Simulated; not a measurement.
Given this structure:

```
Mg Ni Pr
1.0
     7.04180    0.00000    0.00000
     0.00000    7.04180    0.00000
     0.00000    0.00000    7.04180
Mg Ni Pr
4 16 4
Direct
  0.25000 0.25000 0.75000
  0.25000 0.75000 0.25000
  0.75000 0.25000 0.25000
  0.75000 0.75000 0.75000
  0.12368 0.12368 0.37632
  0.37632 0.12368 0.12368
  0.12368 0.37632 0.12368
  0.37632 0.37632 0.37632
  0.12368 0.62368 0.87632
  0.37632 0.62368 0.62368
  0.12368 0.87632 0.62368
  0.37632 0.87632 0.87632
  0.62368 0.12368 0.87632
  0.87632 0.12368 0.62368
  0.62368 0.37632 0.62368
  0.87632 0.37632 0.87632
  0.62368 0.62368 0.37632
  0.87632 0.62368 0.12368
  0.62368 0.87632 0.12368
  0.87632 0.87632 0.37632
  0.50000 0.00000 0.50000
  0.50000 0.50000 0.00000
  0.00000 0.00000 0.00000
  0.00000 0.50000 0.50000
```

**What would you see if this were drawn?**

Formula: PrMgNi4. Its lattice is face-centred cubic, its space group F-43m (No. 216). With Z = 4, the cell contains 4 Pr, 4 Mg, 16 Ni. Each Mg has twelve Ni and four Pr (2.92 Å to Ni, 3.05 Å to Pr). Each Ni atom is coordinated by six Ni, three Mg and three Pr (2.46 to 2.52 Å to Ni, 2.92 Å to Mg, 2.92 Å to Pr). Each Pr is bonded to twelve Ni and four Mg (2.92 Å to Ni, 3.05 Å to Mg). The bonds build a three-dimensional framework.

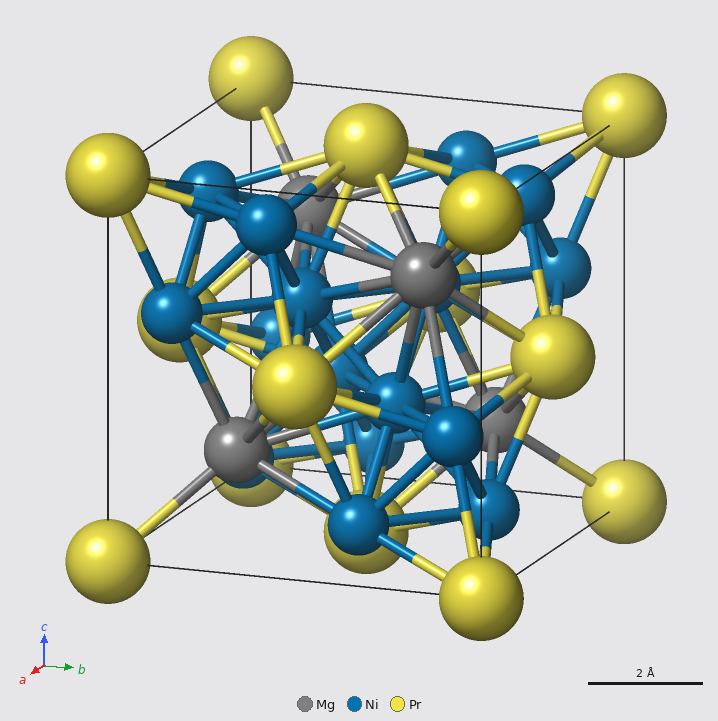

Drawn in the ball-and-stick manner and seen slightly off an axis. Atoms at the boundary of the conventional unit cell (the box) are drawn once for each face, edge or corner they touch. Colours: praseodymium yellow, magnesium grey, nickel blue.

The model was built from a structure listed in the Materials Project. Earlier steps of the study, as a rule a relaxation of our own, may have changed the cell and positions, so they can lie some per cent off the listed ones. The program was used for an electronic-structure calculation on it.

Timing: the run behind this (6 atoms in its input, 3 SCF iterations) took 8.2 min on 4 threads of Arm Neoverse V2, with a peak memory of 4.2 GiB. The command was `dft run input.yaml --threads 4 --pin off --max-ram 7168MiB --backend cpu --events-out ev --progress --plain --runs-dir out`. The host was shared, so the time is rough. The program was a development build.
